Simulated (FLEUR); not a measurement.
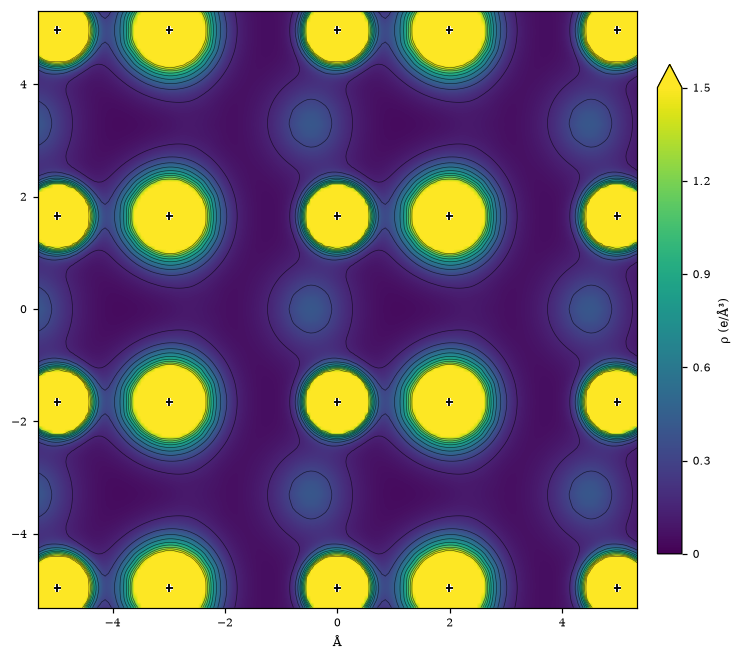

The electron density on a plane through atoms (crosses mark nuclei in the plane).

Computed with FLEUR MaX-R8.1 (patched build s14), Kohn-Sham DFT of a periodic cell, PBE, all-electron.

Candidates:
A. MgO, a = 3.31 Å, b = 3.31 Å, c = 4.98 Å, α = 90.00°, β = 90.00°, γ = 120.00°. Space group P6₃mc; a cell that goes back to a database of computed crystals (as listed there, or changed since), not necessarily the ambient phase.
B. Au, a = 4.07 Å, b = 4.07 Å, c = 4.07 Å, α = 90.00°, β = 90.00°, γ = 90.00°. Space group Fm-3m.
C. PbS, a = 3.79 Å, b = 4.09 Å, c = 4.09 Å, α = 120.00°, β = 90.00°, γ = 90.00°. Space group P1; a structure from a database of computed crystals, not necessarily the ambient phase; changed on purpose from its base cell (atoms moved at random by about 0.05 A).

Which candidate gave the map?

Candidate A: MgO on the (11̄0) plane of the conventional cell, which holds Mg and O. Mg–O (1.99 Å): the density is about 0.43 e/Å³ at the midpoint.

Wall times: PBE band structure, 8.4 s; PBE single point (2 runs, 2 to 4 atoms), 1.8 to 12 min each. They ran on one thread of AMD EPYC 7R43 (Zen 3). Launch command of the longest: `inpgen -f crystal.txt -profile fastHighL; fleur`. The times give a sense of scale, and aren't a controlled comparison. The hosts were shared with other jobs.
